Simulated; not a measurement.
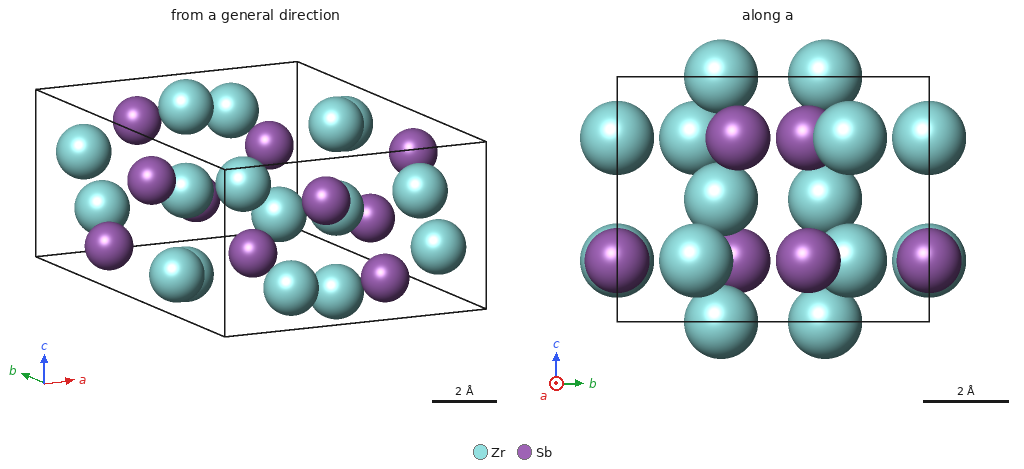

Spheres-only drawing of the structure, looking from a general direction and along the a axis. One conventional unit cell is framed, with atoms on its boundary repeated.

Cell: a = 8.50 Å, b = 8.50 Å, c = 5.79 Å, α = 90.00°, β = 90.00°, γ = 120.00°.

Q: Formula?

A: Zr5Sb3. The cell holds 10 Zr, 6 Sb, counting shared atoms by their share.

Q: Determine the space group.

A: P6_3/mcm (No. 193), with Zr on 6g, Zr on 4d and Sb on 6g.

The starting point was a structure listed in the Materials Project. The final geometry of a relaxation with DFT PBE, scalar-relativistic, plane waves, PAW is shown.

Time and hardware: the PBE cell relaxation behind this took 5.5 min (wall time) on one thread of Intel Xeon 6975P-C (Granite Rapids). Shared host; development build.
